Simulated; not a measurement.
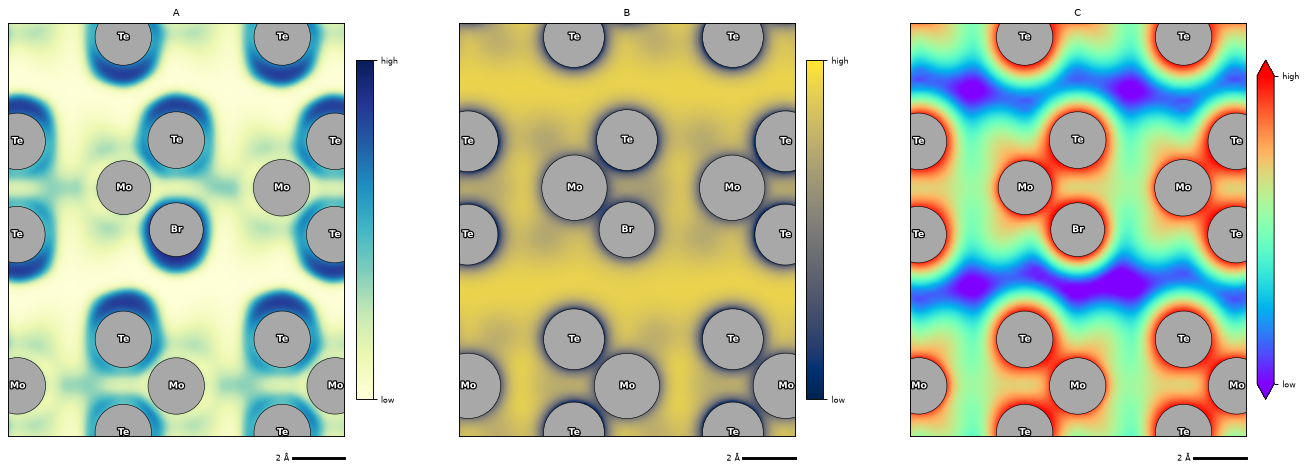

Te47Mo24Br (cell charge +1, with a compensating background) (cell with a defect): 3 fields on the (100) plane of the calculation cell, with unlabelled colour scales. Grey discs cover the atomic cores.

Computed without spin polarisation.

Theory: DFT PBE, scalar-relativistic, plane waves, PAW.

Match the panels to the quantities (electron localisation function, electrostatic potential energy of an electron and valence pseudo-density).

Answer. Panel A: electron localisation function. Panel B: electrostatic potential energy of an electron (low next to the atoms, rising into the space between them). Panel C: valence pseudo-density. From the grid: Mo–Br (2.61 Å): ρ at the midpoint is about 0.42 e/Å³; the ELF is about 0.40 at the midpoint. Te–Mo (2.74 Å): ρ is about 0.44 e/Å³ halfway; the ELF peaks at about 0.65 in the valence shell of Te, 1.2 Å from its nucleus, and is about 0.55 at the midpoint.

Time and hardware: the PBE relaxation behind this (72 atoms in its input) took 13 min of wall time on 8 threads of Intel Xeon Platinum 8488C (Sapphire Rapids), with a peak memory of 15 GiB. The host was shared, and the program was a development build.
